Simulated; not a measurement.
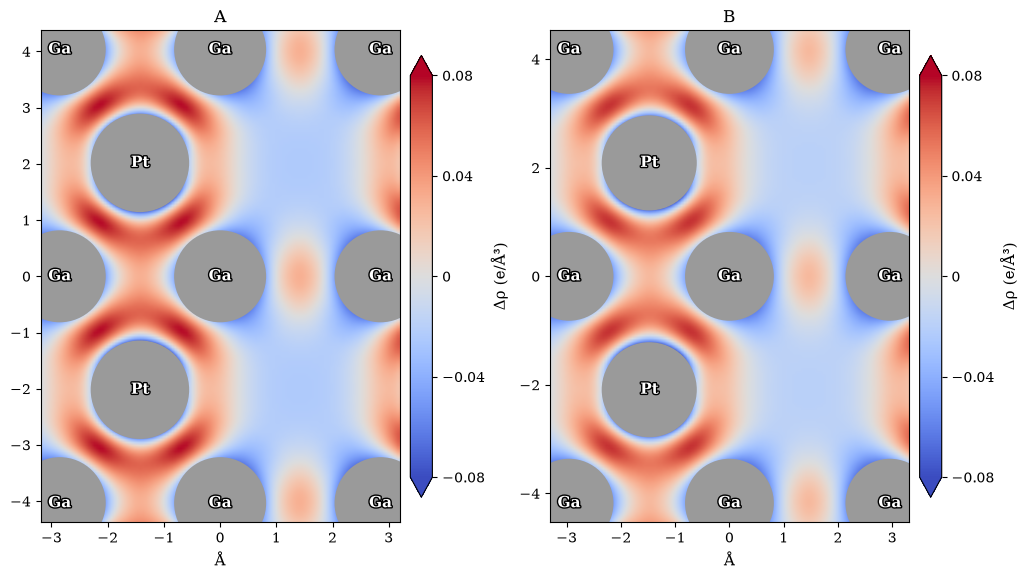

Ga$_{2}$Pt: deformation density on the (101) plane of the conventional cell at two volumes, with the same fractional coordinates and one colour scale. Grey discs cover the cores. Panel A has 90 % of the volume of panel B.

Space group Fm-3m.

Theory: DFT PBE, scalar-relativistic, plane waves, PAW.

How do bonds, bonding charge and pressure respond to this change of volume?

Answer. From B to A, Ga–Pt goes from 2.56 to 2.47 Å, and Δρ at its midpoint from +0.07 to +0.08 e/Å³.
The pressure is 6 GPa in B and 26 GPa in A.
The rearranged charge is 0.26 e an atom in B and 0.26 e in A.

Run times: 43 s (base cell) and 52 s (scaled cell), on 1 thread of Arm Neoverse N1, on a shared host.
